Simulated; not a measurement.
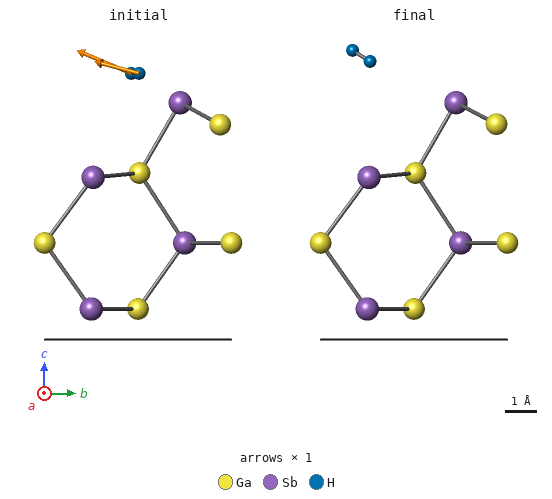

The structure of a slab of composition Ga₂Sb₂H (cut from the F-43m phase) before (left) and after (right) a constrained relaxation, at one scale. The orange arrows give the displacements, at their true length.

A ball-and-stick model of the 2 × 1 repeat of the cell, outlined in the plane, without the vacuum, seen along the a axis.

Case: H2 put at a hollow Sb-Sb-Ga site. The slab is the (1 1 0) face of GaSb with H2 on it. 4 atoms are held fixed.

Level of theory: DFT PBEsol, scalar-relativistic, plane waves, PAW.

The input:
```yaml
crystal:
  lattice:
    - [4.321290898, 0.0, 0.0]
    - [0.0, 6.1112281949, 0.0]
    - [0.0, 0.0, 25.481936347]
  atoms:
    - { symbol: Ga, position: [0.5, 0.5, 0.3335696269] }
    - { symbol: Sb, position: [0.0, 0.25, 0.3335696269] }
    - { symbol: Ga, position: [0.0, 0.0, 0.4183608853] }
    - { symbol: Sb, position: [0.5, 0.75, 0.4183608853] }
    - { symbol: Ga, position: [0.5, 0.5081490291, 0.5080939784] }
    - { symbol: Sb, position: [0.0, 0.2596050576, 0.5024965725] }
    - { symbol: Ga, position: [0.0, -0.059979412, 0.5702272539] }
    - { symbol: Sb, position: [0.5, 0.7257251558, 0.5983037994] }
    - { symbol: H, position: [0.0, 0.4638236332, 0.6359775454] }
    - { symbol: H, position: [0.1630087941, 0.5059599936, 0.6359775454] }
basis:
  ecutwfc: 420
kpoints:
  mp_grid: { grid: [7, 5, 1] }
hamiltonian:
  xc: pbesol
scf:
  occupations: { method: gaussian, width: 0.1 }
output:
  forces: true
  eigenvalues: true
relax:
  adjacent_minimum: "off"
  f_tol: 0.03
  max_steps: 70
  constraints: [{ sites: [0, 1, 2, 3] }]
efield:
  axis: 3
  dipole_correction: true
  ramp_width: 0.04
```

Command:
```bash
dft run input.yaml --threads 4 --pin off --max-ram 10240MiB --backend cpu --events-out ev --progress --plain --runs-dir out
```

### Summarise the run.

H9 moves most: 1.94 Å at 67° to the normal (+c side). By element the largest moves are H 1.94 Å, Ga 0.02 Å, Sb 0.01 Å. The cell stays as it was. Among the contacts that change: H9–H10 0.750 → 0.765 Å. After 17 accepted moves (20 points after the start) the energy has fallen by 0.346 eV per cell of the calculation. Largest force component left free by the constraints: 1.1 eV/Å at the start, 0.018 eV/Å at the end. 3 steps only repeated the SCF at the same geometry. The forces were under the threshold at step 7 (counted from 0), but the run went on from there. Cost: 3.5 min on 4 threads of Intel(R) Xeon(R) 6975P-C (Granite Rapids), with other jobs on the host, peak memory 1.8 GiB.

Limits of the set-up: the periodic images lie only 4.3 Å apart, so the values are limited by the cell's size.
